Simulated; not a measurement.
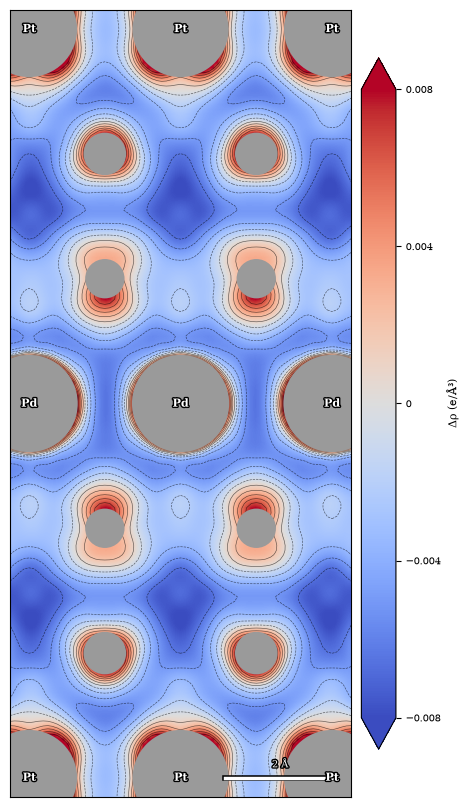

PdPt: difference of two self-consistent densities at the same geometry, ρ(r2SCAN) − ρ(PBE), on the (100) plane of the conventional cell. Grey discs cover the cores, where the PAW densities can't be compared. Cores are masked to 0.9 Å (Pd) and 0.9 Å (Pt).

Space group R-3m. Spin-orbit coupling, left out here, splits and shifts the levels of such heavy elements, by tenths of an eV up to several eV. The cell comes from a database of computed structures, not from a measurement.

Both runs: unnamed code, scalar-relativistic, plane waves and PAW, same cutoff, k-points and PAW files (made with PBE).

What differs between the two levels of theory?

Against PBE, and outside the masked cores, the largest gain lies at the edge of the masked core of Pt, and the largest loss, 0.008 e/Å³, lies 1.7 Å from a palladium nucleus and 2.3 Å from a platinum one.
Bader charges are Pd +0.09 and Pt −0.09 e with PBE and Pd +0.10 and Pt −0.10 e with r2SCAN. Among metals such charges hang on how the charge between the atoms is shared out.
At this volume the pressure is 4 GPa with PBE and −1 GPa with r2SCAN.

Run times: 22 s (r2SCAN) and 16 s (base cell), on 1 thread of Intel(R) Xeon(R) 6975P-C (Granite Rapids), with other jobs on the host.
